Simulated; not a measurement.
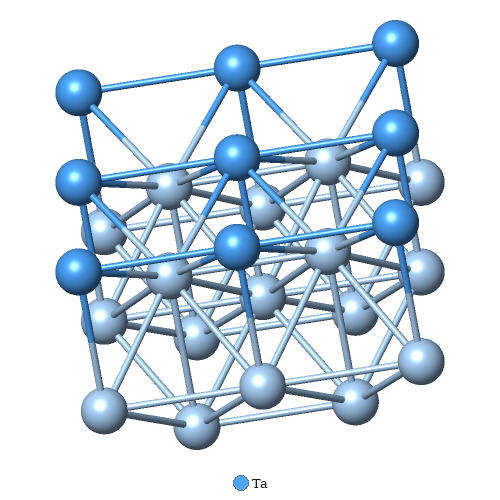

The system is Cu on a Ta(110) slab cut from the Fm-3m phase, its upper half relaxed before the scan (16 atoms of substrate and one adsorbate in a 2 × 2 cell); the picture shows it without the atoms that are moved over the map. Cu is moved over the surface cell at a fixed height above a rigid substrate; the origin of the map has the adsorbate above Ta13; the height is held at 2.80 Å. Places are given modulo a cell vector. The map is drawn in real space over the plane of the surface. Grid: 6 × 10 points; 24 points were computed and 36 follow by symmetry. Places are given in fractions of the 1 × 1 surface cell. All energies are given in eV relative to the lowest grid point. The runs have no spin polarisation, so an open-shell adsorbate far from the surface lies too high. At a fixed height the lowest place need not be the adsorption site. Theory: DFT PBE+D3(BJ), scalar-relativistic, plane waves, PAW. Settings: cutoff 420 eV, k-mesh 5×4×1, gaussian smearing 0.1 eV, no spin polarisation.

Range: position of Cu17 along the first surface vector from 0.000 to 0.833; position of Cu17 along the second surface vector from 0.0 to 0.9.

What will the energy surface look like?

The lowest grid point is at a bridge site between two Ta atoms, (3/6, 0/10) of the cell vectors. No other kind of well shows on this grid. The highest grid point, the trough between two rows of top atoms, (0/6, 5/10) of the cell vectors, lies 0.485 eV above the lowest. On the interpolated surface the easiest way out of the lowest well to its copy in the next cell or period passes a barrier of about 0.091 eV. At the lowest point the adsorbate has 2 Ta at 3.17 Å as nearest neighbours, at the highest 2 Ta at 3.49 Å.

| second ↓, first → | 0/6 | 1/6 | 2/6 | 3/6 | 4/6 | 5/6 |
| --- | --- | --- | --- | --- | --- | --- |
| 9/10 | 0.128 | 0.107 | 0.065 | 0.045 | 0.065 | 0.107 |
| 8/10 | 0.229 | 0.213 | 0.179 | 0.159 | 0.179 | 0.213 |
| 7/10 | 0.356 | 0.342 | 0.312 | 0.296 | 0.312 | 0.342 |
| 6/10 | 0.448 | 0.440 | 0.426 | 0.419 | 0.426 | 0.440 |
| 5/10 | 0.485 | 0.481 | 0.474 | 0.471 | 0.474 | 0.481 |
| 4/10 | 0.448 | 0.440 | 0.426 | 0.419 | 0.426 | 0.440 |
| 3/10 | 0.356 | 0.342 | 0.312 | 0.296 | 0.312 | 0.342 |
| 2/10 | 0.229 | 0.213 | 0.179 | 0.159 | 0.179 | 0.213 |
| 1/10 | 0.128 | 0.107 | 0.065 | 0.045 | 0.065 | 0.107 |
| 0/10 | 0.091 | 0.067 | 0.022 | 0.000 | 0.022 | 0.067 |

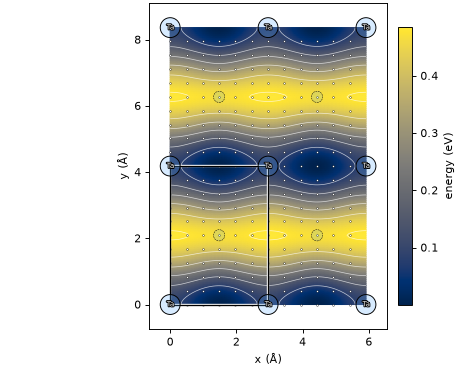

Drawn: a smooth colour map with a few white contour lines, dots at the grid points, labelled circles for the atoms of the top layer and small ones for the second layer, the outline of one cell of the 2 × 2 shown. Between grid points the surface is interpolated.

Time for the 24 points that were run: 36 min on 4 threads of Intel(R) Xeon(R) 6975P-C (Granite Rapids), with other jobs on the host.

PAW datasets: the set soft_1.
